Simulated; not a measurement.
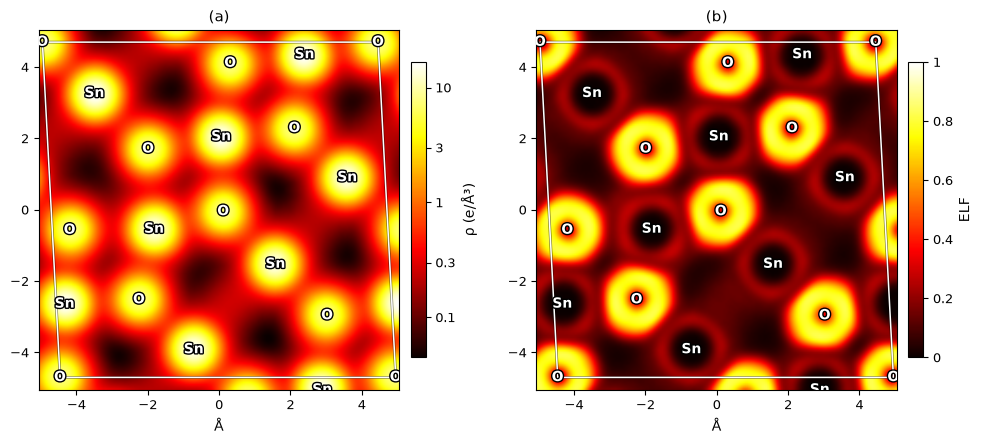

Sn₁₇O₃₂ (cell with a defect). (a) valence pseudo-density; (b) electron localisation function on the (100) plane of the calculation cell.

Method: DFT PBE, scalar-relativistic, plane waves, PAW.

In a PAW calculation such maps are meaningful between the atoms, not at the nuclei.

Describe what can be read from this map.

Answer. The section cuts through Sn and O sites. Sn–O (2.02 Å): the density is about 0.73 e/Å³ at the midpoint; the ELF peaks at about 0.80 in the valence shell of O, 0.6 Å from its nucleus, and is about 0.25 at the midpoint (no shared electron pair shows on this line). Sn–O (2.04 Å): ρ at the midpoint is about 0.71 e/Å³; the ELF peaks at about 0.80 in the valence shell of O, 0.6 Å from its nucleus, and is about 0.25 at the midpoint (no shared electron pair shows on this line). Sn–O (2.08 Å): the density is about 0.65 e/Å³ at the midpoint; the ELF peaks at about 0.80 in the valence shell of O, 0.6 Å from its nucleus, and is about 0.25 at the midpoint: no localised pair shows between them. Sn–O (2.26 Å): the density is about 0.44 e/Å³ at the midpoint; the ELF peaks at about 0.80 in the valence shell of O, 0.6 Å from its nucleus, and is about 0.20 at the midpoint; no shared electron pair shows on this line. Between the atoms the lowest density in this plane is 0.04 e/Å³.

Does the calculation give a band gap?

Answer. It is gapped, with a Kohn–Sham gap of 0.36 eV on the k-point mesh (the band edges may lie off the mesh, which would make the gap smaller).
